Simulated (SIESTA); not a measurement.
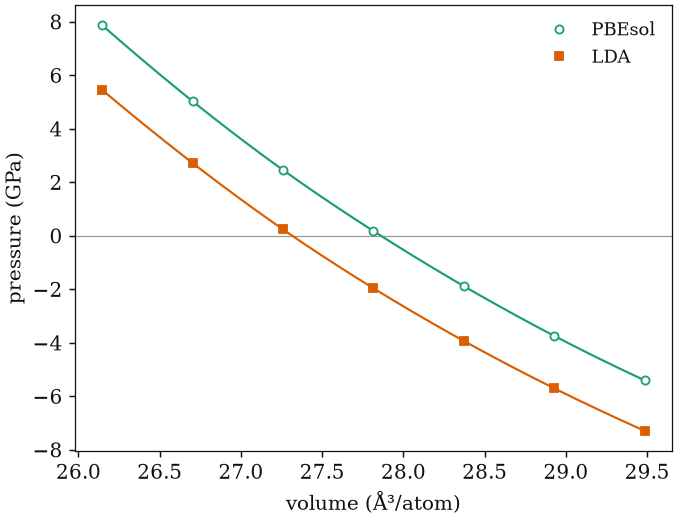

Computed with SIESTA 5.4.2: DFT in numerical atomic orbitals with pseudopotentials, no spin polarisation; energies at scaled volumes of the given cell, shape and fractions fixed, counted from the fit's minimum, third-order Birch-Murnaghan fit. All runs: no spin polarisation.

- k mesh: 8×8×1
- occupations: Fermi–Dirac
- smearing width: 0.05 eV
- potentials: PseudoDojo 0.4 standard, converted to PSML, two zetas on semicore shells

Figure. Pressure against volume, with one curve for each functional, for WS₂ (space group P3m1).

The fitted equilibrium volumes, smallest first, are LDA 27.318, PBEsol 27.860 Å³/atom. The fitted bulk moduli, smallest first, are PBEsol 107.9, LDA 113.0 GPa. For PBEsol, the pressure falls from 7.87 GPa at volume 26.15 Å³/atom to −5.40 GPa at 29.48 Å³/atom, and changes sign near 27.86 Å³/atom. For LDA, the pressure falls from 5.45 GPa at volume 26.15 Å³/atom to −7.29 GPa at 29.48 Å³/atom, and changes sign near 27.32 Å³/atom.

Note: mulliken charges mean little with such far-reaching orbitals; short basis over semicore shells; the atomic fractions, and in a volume scan the shape, are frozen while scaling, which makes layered, chain and framework solids too stiff.

Wall-clock times with 9 atoms in the input: LDA single point (7 runs), 5.8 to 6.9 min each; PBEsol single point (7 runs), 6.2 to 8.8 min each; LDA equation of state, 44 min; PBEsol equation of state, 49 min. They ran on one thread of Intel Xeon at 2.5 GHz (Skylake/Cascade Lake). Each time covers all that its run computed. The hosts were shared, so the times are rough.
